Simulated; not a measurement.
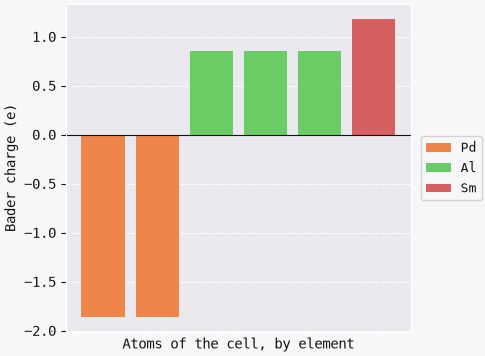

Bader charges of the atoms (positive: electrons lost). System: SmAl3Pd2, space group P6/mmm, 6 atoms in the cell, SmAl3Pd2 type. Computed with an electronic-structure code: DFT PBE+U, scalar-relativistic, plane waves, PAW, Ueff = 6 eV on Sm f, spin-polarised, 6×6×6 k mesh.

The Bader charges are Sm +1.18 e, Al +0.85 e and Pd −1.86 e. Summed over the cell, Al gives up most (2.5 e) and Pd takes most (3.7 e).

The run may have settled in a state above the lowest, so this need not be the ground state. Spin-orbit coupling is left out, which matters for Sm.

The run behind this (6 atoms in its input, 2 SCF iterations) took 44 s of wall time on 4 threads of Arm Neoverse V2, with a peak memory of 1.4 GiB. The host was shared, and the program was a development build.
